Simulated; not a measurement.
C₆H: geometry relaxation (part 3 of 3)

Continued. System: C₆H (slab, 7 atoms in the cell). Method: DFT PBE+D3(BJ), scalar-relativistic, plane waves, PAW, spin-polarised; cutoff 420 eV, 12×12×1 k-mesh, Gaussian smearing of 0.05 eV, collinear spins. The structure derives from an entry of the Crystallography Open Database. The input holds or restrains some coordinates. It belongs to a series of runs on one base structure; here: H put at a top C site.

Geometry of the input (Å; fractional positions):
```
2.4650  0.0000  0.0000
-1.2325  2.1348  0.0000
0.0000  0.0000  25.6987
C  0.6667  0.3333  0.3308
C  0.3333  0.6667  0.3308
C  0.3333  0.6667  0.4611
C  0.0000  0.0000  0.4611
C  0.0000  0.0000  0.5914
C  0.6667  0.3333  0.5914
H  0.6667  0.3333  0.6334
```

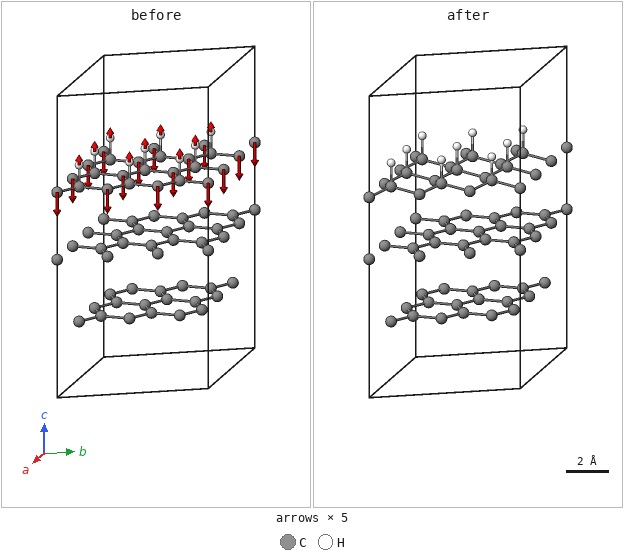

Figure 1. Before (left) and after (right) the restrained relaxation, at one scale (ball-and-stick view of the 3 × 3 repeat of the cell, with the vacuum cut short, seen slightly off an axis). The red arrows give the displacements, magnified 5 times. The atom that moves furthest is C5 (0.25 Å). Largest moves by element: C 0.25 Å, H 0.11 Å. The cell doesn't change. Among the contacts that change: C6–H7 1.080 → 1.174 Å, C5–C6 1.423 → 1.447 Å. Among the angles that change: C5–C6–H7 90.1° → 100.5°, C6–C5–C6 120.0° → 116.8°. After 6 geometry steps the energy has fallen by 81.2 meV per atom. Largest force component: 3 eV/Å at the start, 0.0072 eV/Å at the end. The line search rejected the trial step at point 4 (counted from 0) and went back. (Atoms are counted from 1 in the order of the input.)

```
WARN: The output density's exchange-correlation potential varies sharply where the density is thin. Do not read a vacuum level from v_tot or v_xc, or from such a field of the output density. On a cell that repeats whose density bears no net charge and no dipole along the vacuum's axis use v_es (v_loc + v_h of the components); under efield.dipole_correction with no amplitude use v_es + v_field, which holds any external_charges[].barrier, or the levels of the report's work_function block, which leave it out; under a non-zero efield.amplitude the vacuum is tilted and has no level; on a cell that repeats and bears such a dipole with no correction it is tilted too, and efield.dipole_correction with no amplitude gives each side of its ramp a level where efield: is served; in a cell that repeats whose density bears a net charge (total_charge, or a fill off its count) it is curved and has none; of a slab under crystal.periodic whose density bears no net charge use v_es, which has a level on each side, short of where the two are joined; of another it falls or rises all the way out and has none; of a slab beside external_charges read slab_vacuum_level instead, which it has where they leave it neutral. The grid or the basis barely resolves most such structure, and the values can differ between equally converged runs; as a rule a tighter scf.convergence.dr2_threshold does not remove it. Where the density itself ripples (under the LDA too) a higher basis.ecutwfc lessens it. The files hold the spikes' plane waves up to the density's cutoff. Files: v_tot_of_output_density and the like, and their columns of v_z.tsv (output.write_potential); v_xc_of_output_density and the like, and their columns of v_comp_z.tsv (output.write_potential_components). Measured: with its Gaussian average of σ = 0.25 Å subtracted twice, the exchange-correlation potential is over 0.1 eV at 28 of the grid points where the equally averaged density (valence and model cores) is under 1e-3 e/Å³, and 0.151 eV at the most among them, at an averaged density of 1.3e-7 e/Å³. The input density's (outcome.potential() and, of a run that writes arrays, v_tot and v_xc) is over 0.1 eV, so measured, at 165 points of its own thin density, 0.587 eV at the most. See output.write_potential in the manual, Limitations
SCF converged after 9 iterations
Magnetization: 0.0000 μB (12.5000 up, 12.5000 down)
Absolute magnetization: 0.0000 μB (∫|ρ↑−ρ↓|, with the PAW one-centre terms)
Spin contamination: 0.0000 ħ² per cell (⟨S²⟩ above its minimum at these occupations)
Per-site moments (μB) at R_I (Å): [(5.3806422867713086e-8, 0.5870691369919443), (-2.7943811098989426e-8, 0.5870691369919443), (1.8528813109494553e-8, 0.5870752736641265), (-1.5243829457818213e-8, 0.5870752736641265), (-2.458505099023552e-7, 0.5970277825685301), (1.9775875937101596e-7, 0.4843118184779188), (-1.317368907421104e-7, 0.4843118184779188)]
Free energy (F): -1520.382409 eV
Harris-Foulkes:  -1520.382409 eV  (|F-HF|=2.49e-10)
Internal energy: -1520.381416 eV  (E = F + TS)
E sigma→0 (E₀):  -1520.381913 eV
Entropy (-TS):   -0.000993 eV (-0.142 meV/atom)
Fermi energy:    0.522208 eV
Dipole field:    D = 0.015433 V/Å  (p = 0.011534 e·Å, saw-weighted, corrected)
Work function:   Φ+ = 3.8689 eV   Φ− = 4.2655 eV
Levels:          The Fermi level and band energies are counted from a zero that moves with the ramp; work functions are not
--- Per-component energies (eV) ---
  E_band       = -217.133445
  E_kinetic    = 562.530413
  E_local      = -18664.642233  (includes V_loc(G=0)·N_el)
  E_nonlocal   = 165.502414
  E_hartree    = 9065.014130
  E_xc         = -297.665853
  E_vxc        = -369.157067  (∫ρ·V_xc dr)
  E_paw        = -596.648449  (= ΣΔE_a)
  E_vpaw       = -41.544692  (= ΣTr[D̂ρ^β])
  E_aug_tail   = -0.001154  (compensation charges beyond the density's cutoff)
  E_efield     = 0.000089  (sawtooth field / dipole correction)
  E_vefield    = 0.150220  (∫n·V_field dr)
  E_ewald      = 8246.381078
  E_disp       = -0.851853  (pairwise vdW)
  E_smearing   = -0.000993  (= −TS)
  E_closure    = -0.000000  (closes the sum)
  Σ components = -1520.382409   (vs F -1520.382409, Δ=0.00e0)
--- Forces (eV/Å), atoms counted from 1 ---
  atom   1  C     -0.00000000    -0.00000000     0.01378811
  atom   2  C      0.00000000     0.00000000    -0.01194037
  atom   3  C     -0.00000000    -0.00000000    -0.00722533
  atom   4  C      0.00000000     0.00000000     0.00708051
  atom   5  C     -0.00000000    -0.00000000    -0.00421351
  atom   6  C      0.00000000     0.00000000    -0.00157638
  atom   7  H     -0.00000000     0.00000000     0.00408725
  max |Σ_I F_I| component: 2.71e-7 eV/Å
--- Band table (eV; the first three rows and the last of 38) ---
  k-point 0 ↑: bands = ["-19.8054", "-19.1385", "-18.9682", "-9.9799", "-7.5833", "-6.6443", "-2.6184", "-2.6184", "-2.5183", "-2.5183", "-2.4406", "-2.4406", "-0.3927", "3.7331", "4.1047", "4.8093", "5.3866", "6.4762", "6.6652", "8.1612"]
  k-point 1 ↑: bands = ["-19.6372", "-18.9739", "-18.8048", "-9.8072", "-7.3863", "-6.4532", "-3.2727", "-3.1800", "-3.1700", "-2.9584", "-2.8574", "-2.7852", "-0.2006", "3.9152", "4.3266", "5.0141", "5.5920", "6.6408", "6.8719", "8.0963"]
  k-point 2 ↑: bands = ["-19.1348", "-18.4820", "-18.3164", "-9.3036", "-6.8009", "-5.8872", "-4.9620", "-4.9021", "-4.8087", "-3.7544", "-3.6519", "-3.5881", "0.2662", "4.3847", "4.9906", "5.5995", "6.2000", "7.0629", "7.4775", "8.1351"]
  k-point 18 ↓: bands = ["-13.1188", "-12.4019", "-12.1973", "-12.1691", "-12.0808", "-12.0669", "-10.1498", "-10.1286", "-10.0503", "-4.9914", "-0.4681", "0.1273", "0.5103", "0.7742", "0.7944", "8.3552", "8.4688", "11.0538", "11.1429", "11.4726"]
--- Relaxed structure (7 steps of the walk, 6 accepted, 0 SCFs on fresh bases) ---
  F+E_penalty+E_count = -1520.38240912 eV   max|allowed force component| = 7.225e-3 eV/Å
  atoms:
    - { symbol: C, position: [0.6666666666666667, 0.33333333333333337, 0.3307558716] }
    - { symbol: C, position: [0.33333333333333326, 0.6666666666666669, 0.3308185209] }
    - { symbol: C, position: [0.33333333333333326, 0.6666666666666669, 0.46181395657387836] }
    - { symbol: C, position: [-9.214977354342716e-17, 5.655588149928708e-18, 0.4620748080674752] }
    - { symbol: C, position: [-9.623841771104037e-17, 1.5669439823708202e-18, 0.5817149779236039] }
    - { symbol: C, position: [0.6666666666666667, 0.33333333333333337, 0.5919589071597477] }
    - { symbol: H, position: [0.6666666666666667, 0.33333333333333337, 0.6376456031037268] }
--- Löwdin populations: 7 sites ---
  site symbol       q [e]    m [muB]
     0      C      3.9650     0.0000
     1      C      3.9592    -0.0000
     2      C      3.9686     0.0000
     3      C      3.9586    -0.0000
     4      C      3.9699    -0.0000
     5      C      4.0996     0.0000
     6      H      0.8370    -0.0000
  spilling = 0.009681 (of n_electrons = 25.000000)
```

File populations.tsv
```
# site	symbol	l	j	q_up	q_dn
# orbitals = lowdin
# n_electrons = 25.000000
# spilling = 0.009681
0	C	0_2S	-	0.453859	0.453859
0	C	1_2P	-	1.528641	1.528641
1	C	0_2S	-	0.454383	0.454383
1	C	1_2P	-	1.525241	1.525241
2	C	0_2S	-	0.453481	0.453481
2	C	1_2P	-	1.530805	1.530805
3	C	0_2S	-	0.454575	0.454575
3	C	1_2P	-	1.524731	1.524731
4	C	0_2S	-	0.475588	0.475588
4	C	1_2P	-	1.509379	1.509379
5	C	0_2S	-	0.460807	0.460807
5	C	1_2P	-	1.588984	1.588983
6	H	0_1S	-	0.418509	0.418509
```

Trajectory as extended XYZ (Å, eV, eV/Å), 7 frames, from step=1 to step=7
```
7
Lattice="2.4650 0.0000 0.0000 -1.2325 2.1348 0.0000 0.0000 0.0000 25.6987" Properties=species:S:1:pos:R:3:forces:R:3 step=1 energy=-1519.81390
C     1.2325    0.7116    8.5000    0.0000   0.0000   0.0134
C     0.0000    1.4232    8.5016    0.0000   0.0000  -0.0180
C     0.0000    1.4232   11.8486    0.0000   0.0000   0.0084
C     0.0000    0.0000   11.8502    0.0000   0.0000   0.0086
C     0.0000    0.0000   15.1971    0.0000   0.0000  -3.0067
C     1.2325    0.7116   15.1987    0.0000   0.0000   0.1565
H     1.2325    0.7116   16.2787    0.0000   0.0000   2.8380
7
Lattice="2.4650 0.0000 0.0000 -1.2325 2.1348 0.0000 0.0000 0.0000 25.6987" Properties=species:S:1:pos:R:3:forces:R:3 step=2 energy=-1520.15326
C     1.2325    0.7116    8.5000    0.0000   0.0000   0.0273
C     0.0000    1.4232    8.5016    0.0000   0.0000  -0.0068
C     0.0000    1.4232   11.9340    0.0000   0.0000  -0.0622
C     0.0000    0.0000   11.9356    0.0000   0.0000  -0.0046
C     0.0000    0.0000   15.0768    0.0000   0.0000  -2.0998
C     1.2325    0.7116   15.1745    0.0000   0.0000   0.7305
H     1.2325    0.7116   16.3017    0.0000   0.0000   1.4157
7
Lattice="2.4650 0.0000 0.0000 -1.2325 2.1348 0.0000 0.0000 0.0000 25.6987" Properties=species:S:1:pos:R:3:forces:R:3 step=3 energy=-1520.31569
C     1.2325    0.7116    8.5000    0.0000   0.0000  -0.0068
C     0.0000    1.4232    8.5016    0.0000   0.0000  -0.0234
C     0.0000    1.4232   11.7837    0.0000   0.0000   0.0902
C     0.0000    0.0000   11.7931    0.0000   0.0000  -0.0166
C     0.0000    0.0000   14.9557    0.0000   0.0000   1.3104
C     1.2325    0.7116   15.3024    0.0000   0.0000  -0.9434
H     1.2325    0.7116   16.4943    0.0000   0.0000  -0.4105
7
Lattice="2.4650 0.0000 0.0000 -1.2325 2.1348 0.0000 0.0000 0.0000 25.6987" Properties=species:S:1:pos:R:3:forces:R:3 step=4 energy=-1520.37955
C     1.2325    0.7116    8.5000    0.0000   0.0000   0.0085
C     0.0000    1.4232    8.5016    0.0000   0.0000  -0.0170
C     0.0000    1.4232   11.8394    0.0000   0.0000  -0.0024
C     0.0000    0.0000   11.8444    0.0000   0.0000   0.0268
C     0.0000    0.0000   14.9857    0.0000   0.0000  -0.1758
C     1.2325    0.7116   15.2338    0.0000   0.0000   0.3127
H     1.2325    0.7116   16.4200    0.0000   0.0000  -0.1527
7
Lattice="2.4650 0.0000 0.0000 -1.2325 2.1348 0.0000 0.0000 0.0000 25.6987" Properties=species:S:1:pos:R:3:forces:R:3 step=5 energy=-1520.37859 accepted=F
C     1.2325    0.7116    8.5000    0.0000   0.0000   0.0285
C     0.0000    1.4232    8.5016    0.0000   0.0000  -0.0013
C     0.0000    1.4232   11.9617    0.0000   0.0000  -0.0863
C     0.0000    0.0000   11.9684    0.0000   0.0000   0.0138
C     0.0000    0.0000   14.9282    0.0000   0.0000   0.0024
C     1.2325    0.7116   15.1919    0.0000   0.0000   0.0896
H     1.2325    0.7116   16.3691    0.0000   0.0000  -0.0467
7
Lattice="2.4650 0.0000 0.0000 -1.2325 2.1348 0.0000 0.0000 0.0000 25.6987" Properties=species:S:1:pos:R:3:forces:R:3 step=6 energy=-1520.38235
C     1.2325    0.7116    8.5000    0.0000   0.0000   0.0132
C     0.0000    1.4232    8.5016    0.0000   0.0000  -0.0124
C     0.0000    1.4232   11.8646    0.0000   0.0000   0.0128
C     0.0000    0.0000   11.8722    0.0000   0.0000  -0.0090
C     0.0000    0.0000   14.9558    0.0000   0.0000  -0.0132
C     1.2325    0.7116   15.2177    0.0000   0.0000   0.0399
H     1.2325    0.7116   16.3939    0.0000   0.0000  -0.0314
7
Lattice="2.4650 0.0000 0.0000 -1.2325 2.1348 0.0000 0.0000 0.0000 25.6987" Properties=species:S:1:pos:R:3:forces:R:3 step=7 energy=-1520.38241
C     1.2325    0.7116    8.5000    0.0000   0.0000   0.0138
C     0.0000    1.4232    8.5016    0.0000   0.0000  -0.0119
C     0.0000    1.4232   11.8680    0.0000   0.0000  -0.0072
C     0.0000    0.0000   11.8747    0.0000   0.0000   0.0071
C     0.0000    0.0000   14.9493    0.0000   0.0000  -0.0042
C     1.2325    0.7116   15.2126    0.0000   0.0000  -0.0016
H     1.2325    0.7116   16.3867    0.0000   0.0000   0.0041
```

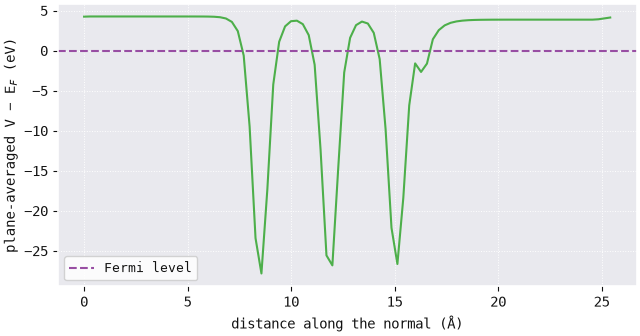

Figure 2. Plane average of the electrostatic potential energy of an electron across the cell, from the Fermi level. The vacuum level lies 3.87 eV above the Fermi level on the upper side and 4.27 eV on the lower.

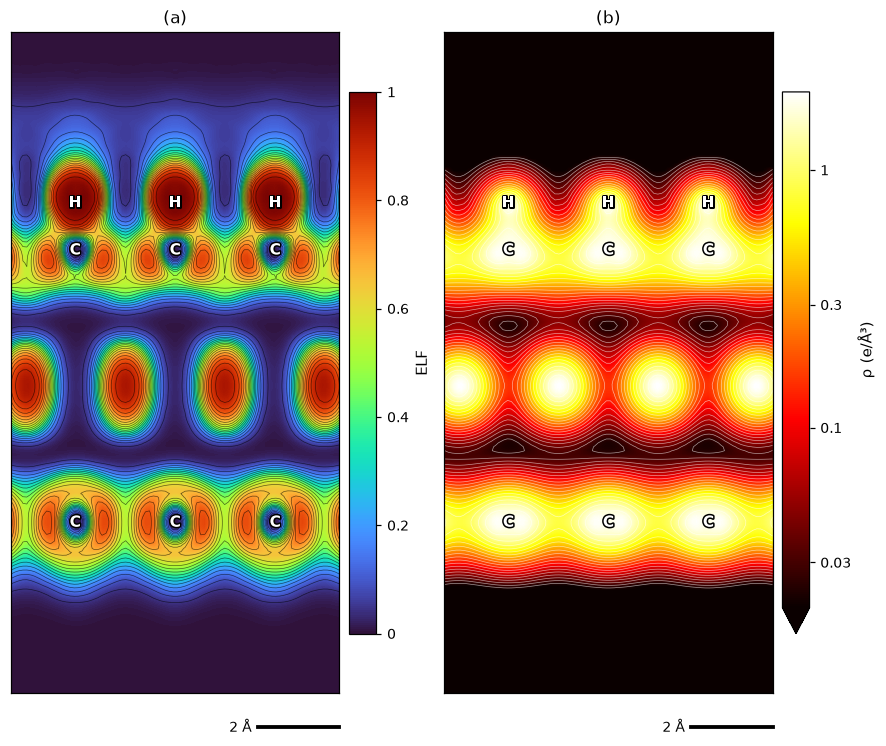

Figure 3. (a) ELF; (b) valence electron density on the (100) plane of the calculation cell, a cut from vacuum to vacuum. Atoms in the plane: C and H. The density dies away to nearly zero in the vacuum. The plotted fields are those of the smooth pseudo-waves, so they aren't physical inside the PAW spheres.

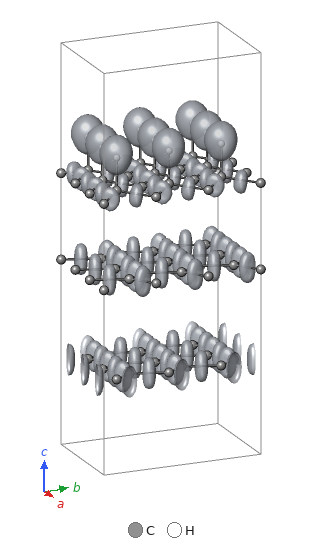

Figure 4. Isosurface of the electron localisation function at 0.85 (grey), seen slightly off an axis. Core shells and regions of very low density are left out. Sticks mark near contacts. The ELF exceeds this value in nine regions between bonded C–C atoms (shared pairs) and one region around a hydrogen nucleus, counted in one cell of 7 atoms.  Values along some short contacts: C–H (1.17 Å): the ELF climbs to about 1 towards the hydrogen (a covalent bond by its length).

Summary

```tsv
quantity	value
outcome	converged under the restraints of the input
electrons treated	25
free energy	−1520.3824 eV
work function, top face	3.87 eV
work function, bottom face	4.27 eV
Fermi energy	0.522 eV
gap on the k-point mesh	none (metallic)
net moment of the cell	0.00 μB
integrated absolute moment	0.00 μB
final volume	135.24 Å³
work function (upper face)	3.87 eV
largest force (length of the vector) at the end, held atoms and coordinates included	0.014 eV/Å
hardware	1 thread of Arm Neoverse N1, 24 GiB of memory available, shared host
wall time	4.5 min
peak memory	0.41 GiB
```

Warnings of the run: starting moments were lost or changed; the exchange-correlation potential is rough where the density is thin.
